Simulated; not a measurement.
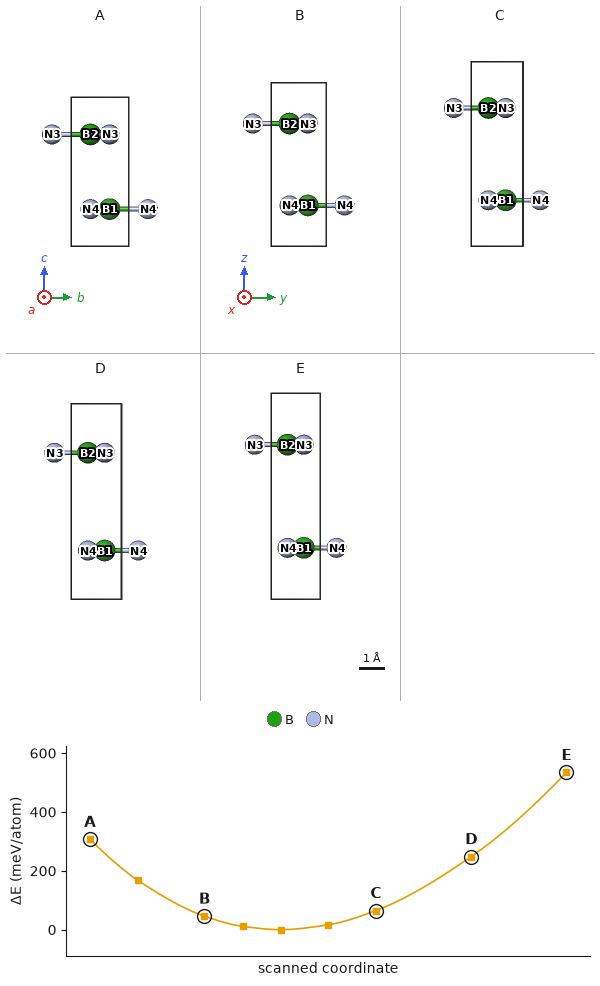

Frames of a one-coordinate scan of a crystal of BN (P6_3/mmc). x, y and z are the Cartesian axes of the input. The picture is a ball-and-stick view of the cell of the calculation, repeated 1 × 1 × 1 with one cell outlined, seen along the a axis.

All numbers below come from DFT PBEsol, scalar-relativistic, plane waves, PAW. (plane-wave cutoff 420 eV; k-point mesh 12 × 12 × 4; occupations gaussian; smearing width 0.05 eV; no spin polarisation). Energies (free energies at the smearing named) are counted from the relaxed crystal.

Which coordinate changes from frame to frame?

Answer. The ratio of the cell's length along z to its lengths across, counted as 1 for the reference, is changed at fixed volume (a c/a path), with the atoms kept at their fractional coordinates. In the frames the relative ratio is 0.80 (A), 0.92 (B), 1.10 (C), 1.20 (D), 1.30 (E). Of the computed points the lowest is at the relative ratio 1.00, 0 meV/atom. The distortion keeps the space group P6_3/mmc. At the relative ratio 1.30 the cell of the drawing goes a 2.504 → 2.295 Å, b 2.504 → 2.295 Å, c 7.019 → 8.361 Å.

Cost: 9 of the runs behind this (PBEsol single point; inputs of 4 atoms) took 1.4 to 2.1 s of wall time each (median 1.6 s), on one thread of AMD EPYC 7R43 (Zen 3). Launch command: `dft run input.yaml --threads 1 --pin off --max-ram 2560MiB --backend cpu --events-out ev --progress --plain --runs-dir out`. The hosts were shared with other jobs. The program was a development build.
